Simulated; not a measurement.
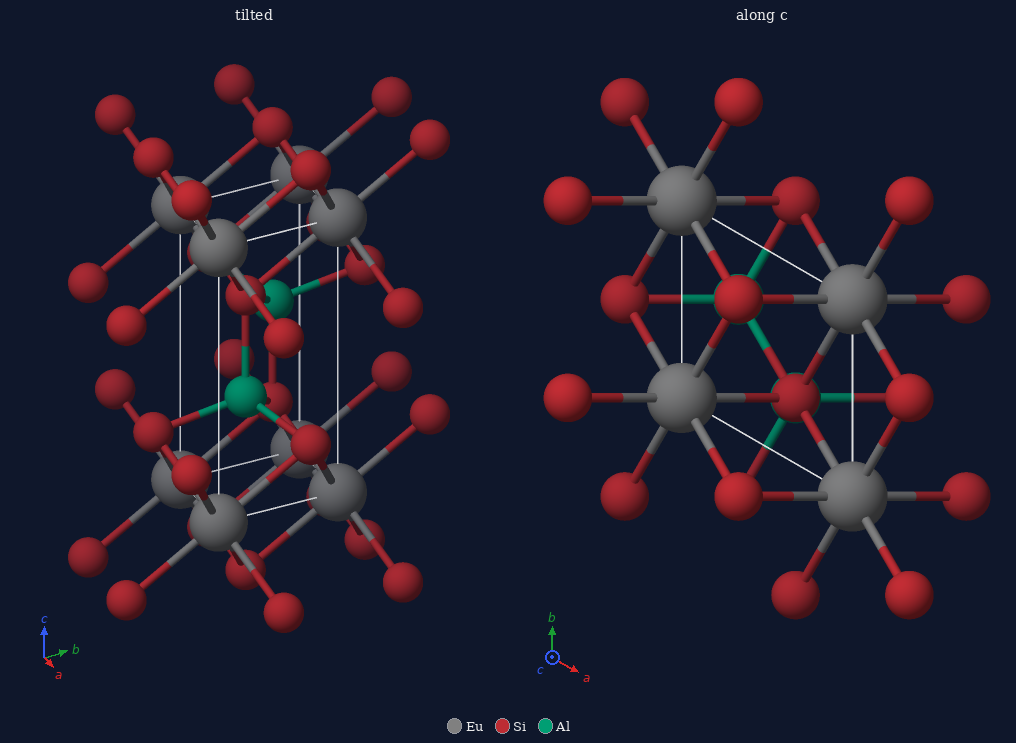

A ball-and-stick rendering, viewed slightly off an axis and along the c axis. The parallelepiped is the conventional unit cell. Some atoms of the next cells are drawn as well. Cell: a = 4.13 Å, b = 4.13 Å, c = 7.17 Å, α = 90.00°, β = 90.00°, γ = 120.00°.

Provenance: a measured structure from the Crystallography Open Database, scaled to 96.2 % of the listed volume; not relaxed. It was the input of a calculation with the program.

**What structure is drawn here?**

Chemical formula EuAl₂Si₂. It belongs to space group P-3m1 (No. 164) and has a primitive hexagonal lattice. Among the common structure types it is CaAl₂Si₂ type. In the cell are 1 Eu, 2 Al, 2 Si, which makes 1 formula unit. Each Eu has six Si in an octahedral arrangement at about 3.0 Å. Si is linked to four Al and three Eu (about 2.5 to 2.6 Å to Al, 3.0 Å to Eu). Al is linked to four Si in a tetrahedral arrangement at about 2.5 to 2.6 Å. The bonds build a three-dimensional framework.

All computed values are from DFT, PAW plane waves, PBE. Settings: a kinetic-energy cutoff of 420 eV, k-points about 0.38 Å⁻¹ apart, Fermi-Dirac smearing of 0.011 eV, collinear spins.

**Which atoms carry magnetic moments in this run, and how do they order?**

The state reached is ferromagnetic. Sizes: Eu 6.7 μB; net moment 13.8 μB in the run's cell of 10 atoms.

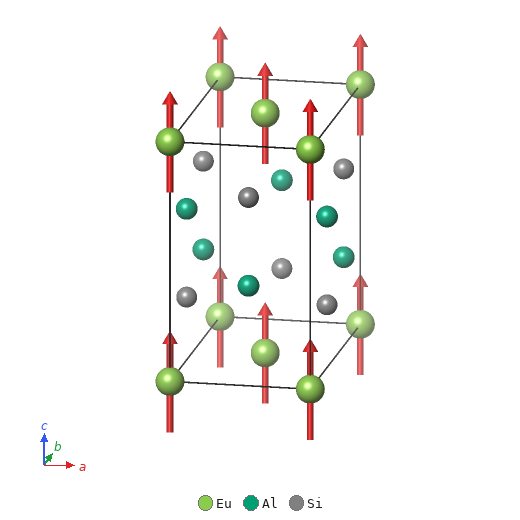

Site moments above 0.25 μB as arrows, small induced ones on non-metal atoms left out (red along the largest or up, blue against, purple across). The run's cell of 10 atoms is drawn in a reduced setting, so axes and origin can differ from the first picture.

**What is the electronic character?**

No gap: in this calculation bands cross the Fermi level.

**List the Bader charges.**

Eu +1.23 e; Al +1.66 e; Si -2.28 e.

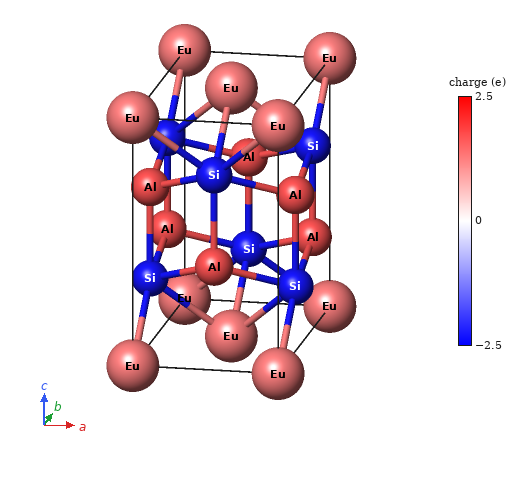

The atoms coloured by those charges. The run's cell of 10 atoms is drawn in a reduced setting, so axes and origin can differ from the first picture.

**Does the calculation find this structure at rest?**

No. The largest force is 0.29 eV/Å, on Si. The pressure is 0.7 GPa. The stress isn't hydrostatic: its largest component is 2.7 GPa in size.

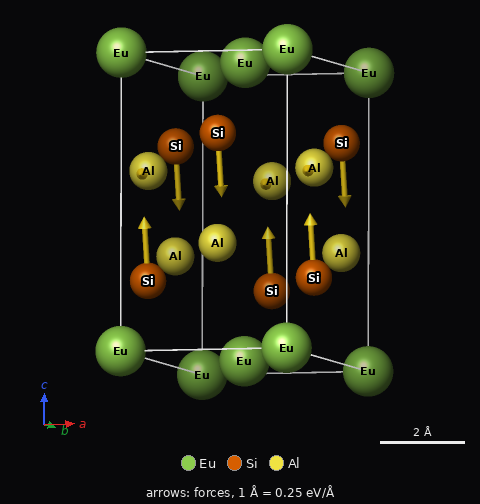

The forces as arrows. The run's cell of 10 atoms is drawn in a reduced setting, so axes and origin can differ from the first picture.

Run time: the run behind this (10 atoms in its input) took 2 min of wall time on 2 threads (processor not recorded). The program was a development build.
